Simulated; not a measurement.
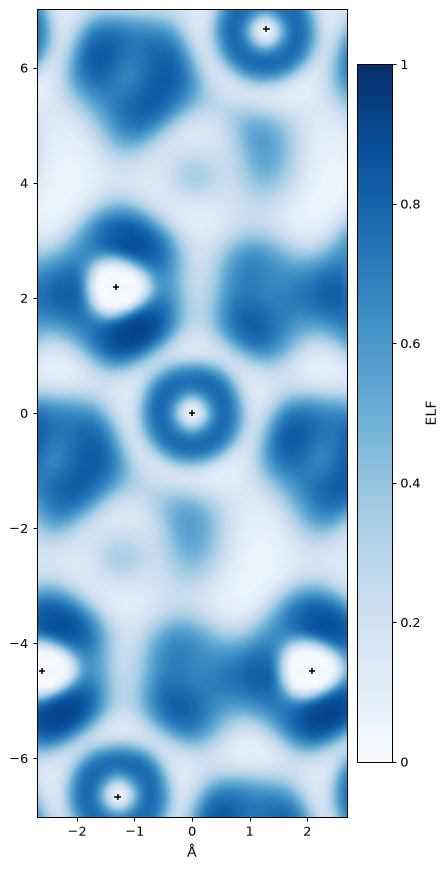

The electron localisation function on a plane through atoms (crosses mark nuclei in the plane).

The calculation used an electronic-structure code, DFT PBEsol, scalar-relativistic, plane waves, PAW.

Candidates:
A. AlCu₃, a = 5.14 Å, b = 5.14 Å, c = 4.18 Å, α = 90.00°, β = 90.00°, γ = 120.00°. Space group P6₃/mmc; a cell that goes back to a database of computed crystals (as listed there, or changed since), not necessarily the ambient phase; computed without spin polarisation.
B. NbP₂, a = 3.24 Å, b = 4.70 Å, c = 13.21 Å, α = 96.39°, β = 90.00°, γ = 69.82°. Space group C2/m; a cell that goes back to a database of computed crystals (as listed there, or changed since), not necessarily the ambient phase.

> Which candidate gave the map?

Candidate B: NbP₂ on the (101) plane of the calculation cell, which holds Nb and P. Nb–P (2.56 Å): the ELF peaks at about 0.90 in the valence shell of P, 0.8 Å from its nucleus, and is about 0.50 at the midpoint.

Wall-clock times: PBEsol cell relaxation (8 atoms), 78 s on 2 threads of Intel Xeon Platinum 8488C (Sapphire Rapids); PBEsol single point (12 atoms), 1.8 min on 2 threads of Arm Neoverse V2. The times give a sense of scale, and aren't a controlled comparison. The hosts were shared with other jobs. The program was a development build.
